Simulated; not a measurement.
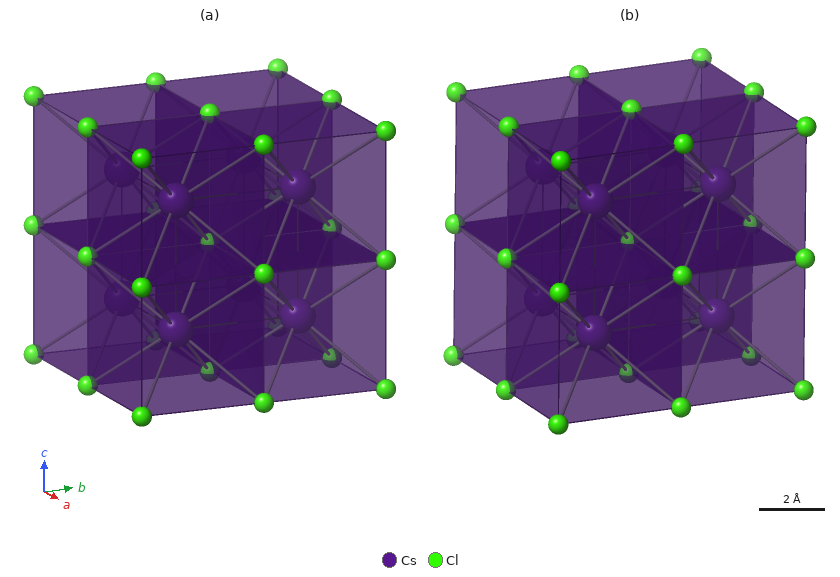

Left: a symmetric starting cell of CsCl. Right: the same structure after one change, at the same scale. The picture is a polyhedral view of the cell of the calculation, seen slightly off an axis.

Computed with DFT PBEsol, scalar-relativistic, plane waves, PAW. Settings: plane-wave cutoff 420 eV; k-point mesh 6 × 6 × 6; occupations gaussian; smearing width 0.02 eV; no spin polarisation.

**Which change leads from the left to the right?**

The cell is strained by +5.4 % along [1 −1 −1] and −0.6 % across it (volume +4.1 %), the atoms keeping their fractional coordinates. No relaxation follows. The starting cell wasn't computed here and needn't be at equilibrium, so the pressure needn't be due to the change alone.

**How do the computed properties respond?**

The pressure is −1.1 GPa (not all of it need come from the change, since the unchanged cell can be under pressure at this level too). The principal stresses (compression positive) are −1.3 GPa along [1 −1 −1] and −1.0 GPa across it. All forces vanish by symmetry. Near-neighbour distances before and after: Cl–Cs 3.571 → 3.573 to 3.762 Å. The space group (tolerance 0.01 Å) goes from Pm-3m (No. 221) to R-3m (No. 166).

The PBEsol single point behind this (2 atoms in its input) took 1.6 s of wall time on one thread (processor not recorded). The program was a development build.
